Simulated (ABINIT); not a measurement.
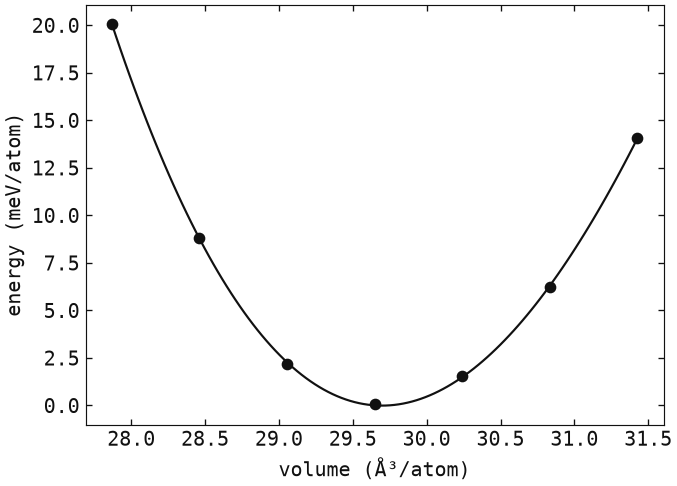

The figure shows the energy against volume.

Computed with ABINIT 10.8.3: plane-wave DFT, no spin polarisation; energies at scaled volumes of the given cell, shape and fractions fixed, counted from the fit's minimum, third-order Birch-Murnaghan fit. Level: BLYP with D2.

> For which of these solids was it computed?
A. ZrS, Fm-3m (No. 225)
B. YSb, Fm-3m (No. 225)
C. SnAs, Fm-3m (No. 225)

B, YSb: energy from 0.05 meV/atom to 20.05 meV/atom, V0 29.7 Å³/atom, B0 50.2 GPa. The others give: SnAs, energy from 0.03 meV/atom to 54.30 meV/atom, V0 23.78 Å³/atom, B0 66.2 GPa; ZrS, energy from 0.02 meV/atom to 46.28 meV/atom, V0 17.7 Å³/atom, B0 142 GPa.

For SnAs, limits of the calculation: pressures at fixed basis lie under the slope of the energies.

For YSb, limits of the calculation: pressures at fixed basis lie under the slope of the energies; the cutoff is too low for a sound stress, which is left out.

For ZrS, limits of the calculation: pressures at fixed basis lie under the slope of the energies.

Timing: 3 timed runs behind this (BLYP+D2 equation of state; inputs of 2 atoms) took 1.8 to 2.7 min of wall time each, on one thread of Arm Neoverse V1 or Arm Neoverse V2. Launch command: `abinit run.abi > log 2>&1`. The hosts were shared, so the times are rough.
